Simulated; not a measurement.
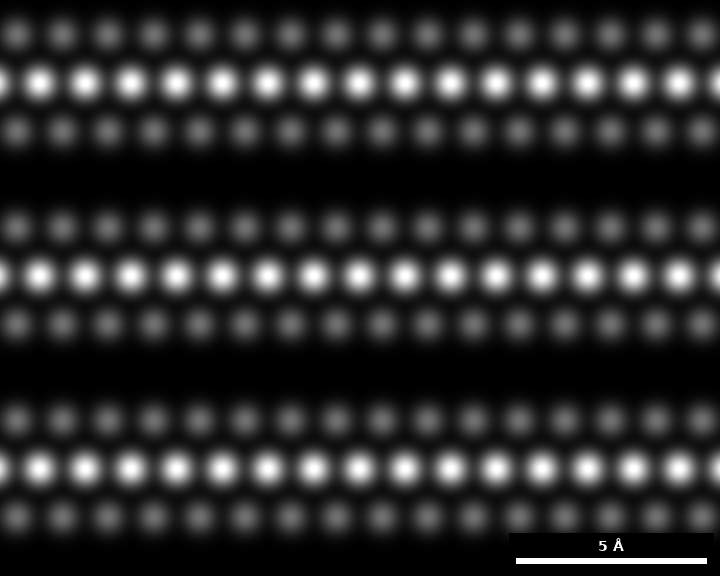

Dark-field STEM-like image of FeSi2 (P4/mmm, No. 123). Simulated incoherent Z contrast: every atom adds Z^1.7 spread by a probe of 0.63 Å full width; channelling and multiple scattering are left out. The display is stretched by a gamma of 0.8; percentages refer to the linear signal. Atomic positions: the input geometry of a calculation.

```cif
data_structure
_symmetry_space_group_name_H-M 'P 1'
_symmetry_Int_Tables_number 1
_cell_length_a 2.6900
_cell_length_b 2.6900
_cell_length_c 5.0800
_cell_angle_alpha 90.000
_cell_angle_beta 90.000
_cell_angle_gamma 90.000
_cell_volume 36.76
loop_
_atom_site_label
_atom_site_type_symbol
_atom_site_fract_x
_atom_site_fract_y
_atom_site_fract_z
_atom_site_occupancy
Fe1 Fe 0.00000 0.00000 0.00000 1
Si1 Si 0.50000 0.50000 0.25000 1
Si2 Si 0.50000 0.50000 0.75000 1
```

Which beam direction gives this image, [211], [201], [210] or [221]? (Directions equivalent by symmetry count as one.)

[210]. The projected cells are 1.96 × 2.53 Å, 110° for [211]; 1.85 × 2.69 Å, 90° for [201]; 1.20 × 5.08 Å, 90° for [210]; 2.11 × 2.18 Å, 119° for [221], and the image repeats as the [210] one does.

The run behind this (6 atoms in its input) took 20 s (wall time) on 2 threads (processor not recorded). The program was a development build.
